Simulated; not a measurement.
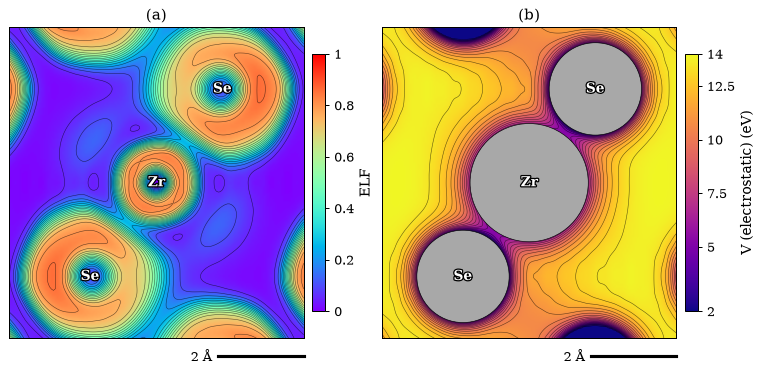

ZrSe₂. (a) ELF; (b) electrostatic potential energy of an electron on the (110) plane of the conventional cell. Grey discs cover the atomic cores in the potential map.

Space group P-3m1.

The calculation used an electronic-structure code, Kohn-Sham DFT of a periodic cell, PBE, built-in PAW.

Core electrons are frozen (PAW), and the valence fields are smoothed inside the atomic spheres.

> What do the fields say about this system?

The section cuts through Zr and Se sites. Zr–Se (2.68 Å): the ELF is about 0.45 at the midpoint. The features right at Zr lie inside the PAW spheres, where the map follows smoothed inner orbitals and isn't to be read closely. Outside the cores the potential energy rises away from the atoms and is highest about 2.7 Å from the nearest atoms; its zero is arbitrary.

> Does the calculation give a band gap?

It is gapped, with a Kohn–Sham gap of 0.41 eV on the k-point mesh, an upper bound to the gap of this method.

Cost: the PBE single point behind this (3 atoms in its input) took 2.9 s (wall time) on 2 threads of Arm Neoverse V2, with a peak memory of 0.39 GiB. The host was shared, so the time is rough. The program was a development build.
